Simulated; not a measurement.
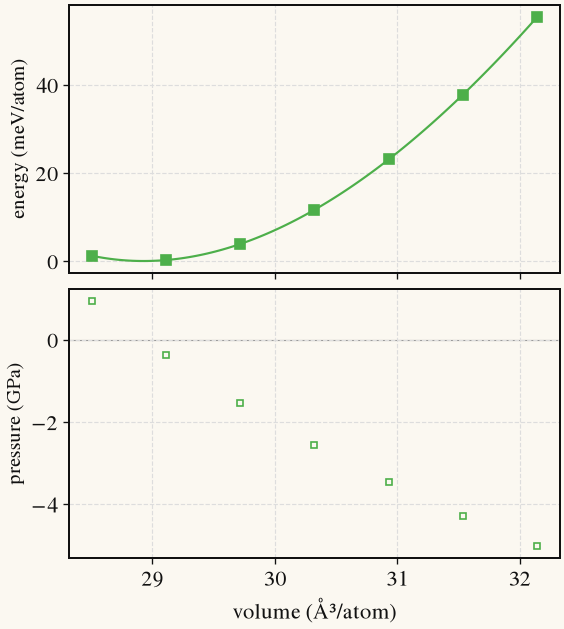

Energy and pressure against volume for Pb, space group Fm-3m (No. 225).

A third-order Birch–Murnaghan fit gives V0 = 28.93 Å³/atom, B0 = 60.3 GPa and B′ = 4.5. The energy is 1.20 meV/atom at volume 28.50 Å³/atom and 55.42 meV/atom at 32.14 Å³/atom; the lowest computed point is at volume 29.11 Å³/atom (0.21 meV/atom), in a single well. The pressure falls from 0.93 GPa at volume 28.50 Å³/atom to −5.00 GPa at 32.14 Å³/atom, and changes sign near 28.94 Å³/atom.

Computed with an electronic-structure code: plane-wave DFT, no spin polarisation; energies at scaled volumes of the given cell, shape and fractions fixed, counted from the fit's minimum, third-order Birch-Murnaghan fit. Level: LC-wPBE.

- k mesh: 5×5×5
- occupations: Fermi–Dirac
- smearing width: 0.05 eV
- potentials: built-in PAW
- wave cutoff: 420 eV
- density cutoff: 1680 eV

Cell as given: a = 3.500 Å, b = 3.500 Å, c = 3.500 Å, α = 60.00°, β = 60.00°, γ = 60.00°; 1 atom.

Note: coarse k mesh; spin-orbit coupling left out, heavy elements.

Time and hardware: the LC-wPBE equation of state behind this took 76 s of wall time on 2 threads of Arm Neoverse V1. The host was shared with other jobs. The program was a development build.
